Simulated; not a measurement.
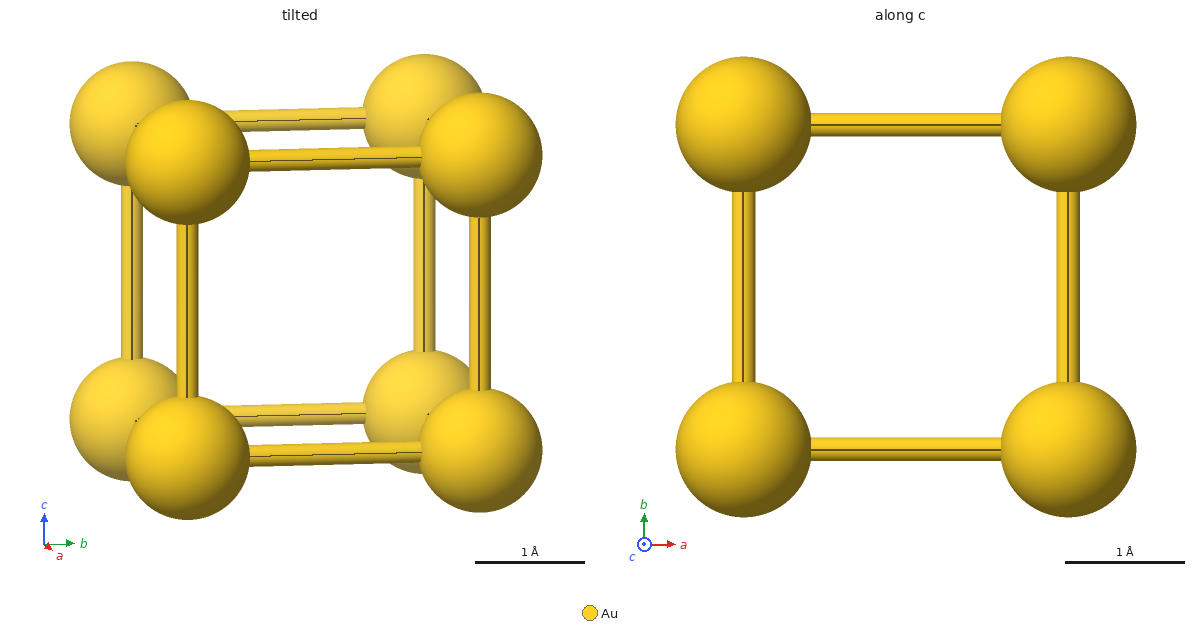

A ball-and-stick rendering, viewed slightly off an axis and along the c axis. The edges of the conventional unit cell are marked.

The cell measures a = 2.73 Å, b = 2.73 Å, c = 2.73 Å, α = 90.00°, β = 90.00°, γ = 90.00°.

Bonds are drawn for Au–Au up to 3.06 Å (cut-off distances).

Q: What is the cell content?

A: 1 (gold), counting shared atoms by their share.

Q: What space-group symmetry does the structure have?

A: Pm-3m (No. 221), with Au on 1a.

Q: Name the prototype.

A: Simple cubic (α-Po type).

Q: What extended units do the bonds make?

A: The bonds build a three-dimensional framework.

Origin of the cell: a structure based on an entry of the Materials Project. The geometry comes from a coarse first relaxation with DFT PBE, scalar-relativistic, plane waves, PAW.

Run time: the PBE cell relaxation behind this took 2.9 s (wall time) on 2 threads of Arm Neoverse V2, with a peak memory of 0.26 GiB. The host was shared with other jobs. The program was a development build.
